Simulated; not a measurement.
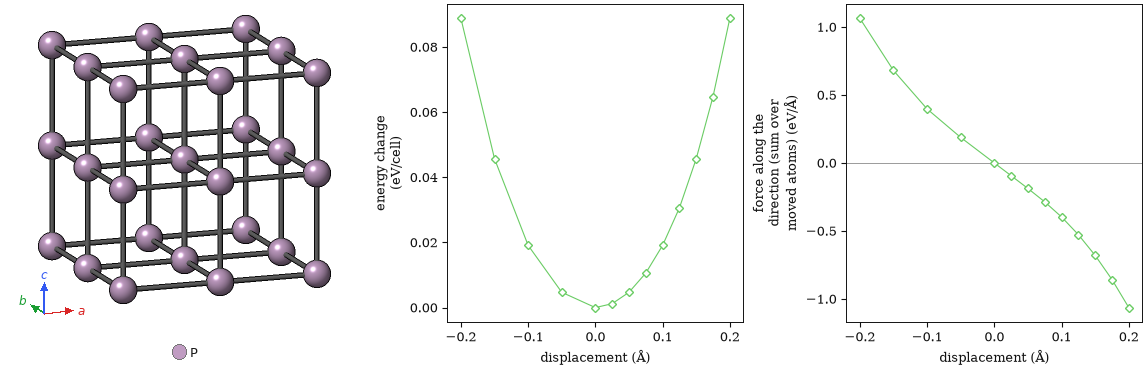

The picture above shows the energy change and force along the direction (sum over moved atoms) against displacement for P, space group Pm-3m (No. 221). The cell is drawn beside the plot.

Structure:
```yaml
crystal:
  lattice:
    - [0.00000, -4.81452, 0.00000]
    - [-4.81452, 0.00000, 0.00000]
    - [0.00000, 0.00000, -4.81474]
  atoms:
    - { symbol: P, position: [0.50000, 0.50000, 0.50000] }
    - { symbol: P, position: [0.50000, 0.50000, 0.00000] }
    - { symbol: P, position: [0.00000, 0.50000, 0.50000] }
    - { symbol: P, position: [0.00000, 0.50000, 0.00000] }
    - { symbol: P, position: [0.50000, 0.00000, 0.50000] }
    - { symbol: P, position: [0.50000, 0.00000, 0.00000] }
    - { symbol: P, position: [0.00000, 0.00000, 0.50000] }
    - { symbol: P, position: [0.00000, 0.00000, 0.00000] }
```

Calculation: one atom of a crystal moved along a line, all else fixed, by plane-wave density functional theory with PAW datasets, free energies less that of the undisturbed cell; scalar-relativistic. Level: PBE with D3(BJ), no spin polarisation.

```tsv
setting	value
wave cutoff	420 eV
k mesh	12×12×12
occupations	Gaussian
smearing width	0.15 eV
k shift	(0, 0, 0) (mesh steps)
start	relaxed
moved atom	1
direction	(0, 0, 1) (Cartesian unit vector)
```

The points at displacement −0.15, −0.05, 0.1 and 0.2 follow from computed ones by symmetry.

> Is the starting structure at a minimum along this coordinate?

Yes: the energy rises on both sides of the starting structure, which is therefore a minimum along this path.

> Read off the course of the force along the direction (sum over moved atoms).

It falls from 1.06 eV/Å at displacement −0.200 Å to −1.06 eV/Å at 0.200 Å, and changes sign near 0.000 Å.

Time and hardware: 9 of the runs behind this (PBE+D3(BJ) single point; inputs of 8 atoms) took 28 to 43 s of wall time each (median 32 s), on one thread of Intel Xeon Platinum 8488C (Sapphire Rapids). Launch command: `dft run input.yaml --threads 1 --pin off --max-ram 2560MiB --backend cpu --events-out ev --progress --plain --runs-dir out`. The hosts were shared, and the program was a development build.
